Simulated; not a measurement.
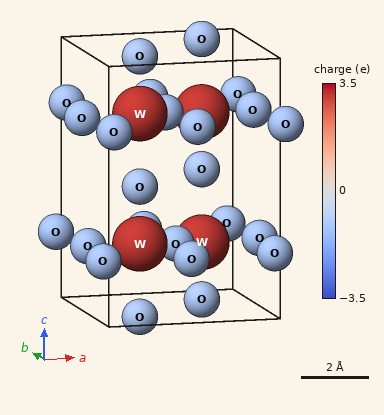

The image is a spheres-only drawing of a crystal, viewed slightly off an axis. The lines enclose the simulation cell; boundary atoms appear with their images. The atoms of this WO₃ cell are coloured by their Bader charge.

All computed values are from DFT, PAW plane waves, PBE. Settings: a basis cut at 420 eV, k-grid 5×5×3, Fermi-Dirac smearing of 0.035 eV, collinear spins.

Q: Who donates electrons here and who accepts them?

A: Most positive: W; most negative: O. Charges: about W +3.1 e; O -1.1 to -1.0 e.

Origin: a structure as deposited in the Crystallography Open Database, scaled to 103.4 % of the listed volume; unrelaxed. A calculation with the program used it as input.

The run behind this (16 atoms in its input) took 2.6 min of wall time on 2 threads (processor not recorded). The program was a development build.
